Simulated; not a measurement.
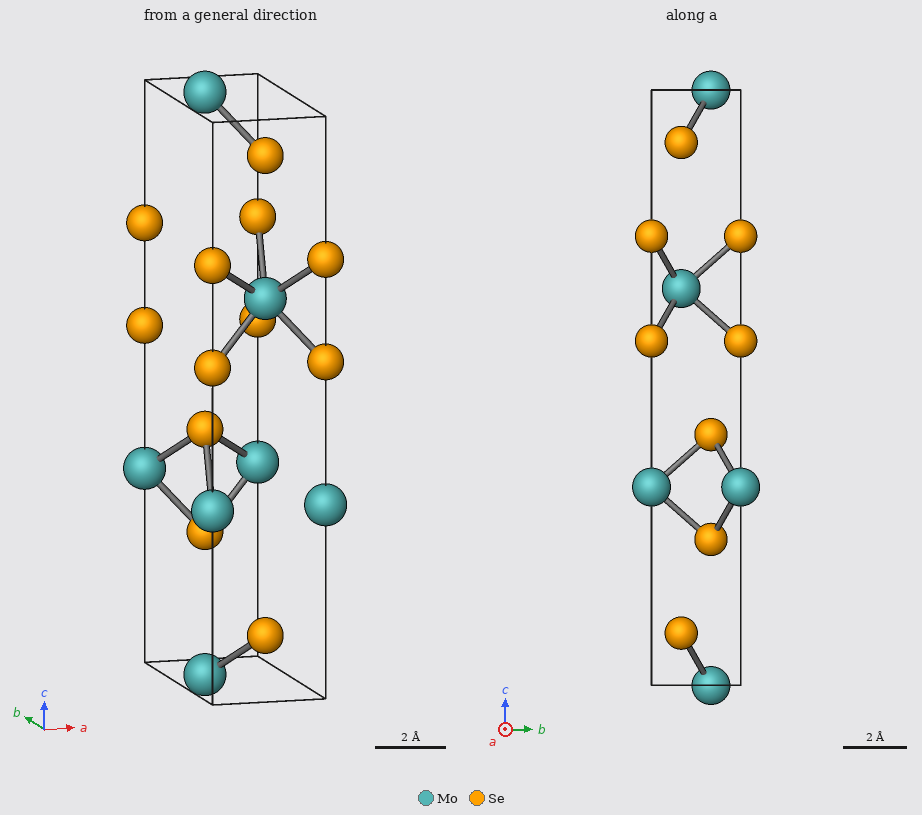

The crystal in a ball-and-stick representation, seen from a general direction and along the a axis. One conventional unit cell is framed, with atoms on its boundary repeated.

What is the chemical formula?

Answer. MoSe$_{2}$. The cell holds 3 Mo, 6 Se, counting shared atoms by their share.

Space group?

Answer. R3m (No. 160), with Mo on 3a, Se on 3a and Se on 3a.

What surrounds each Mo atom?

Answer. Six Se in a trigonal prismatic arrangement at about 2.5 Å. Not all metal-metal contacts are counted.

The cell started as a structure as deposited in the Crystallography Open Database. Earlier steps of the study may have refined or changed the cell and positions. The program was used for an electronic-structure calculation on it.

The PBE+D3(BJ) single point behind this (3 atoms in its input) took 13 s of wall time on one thread (processor not recorded). The program was a development build.
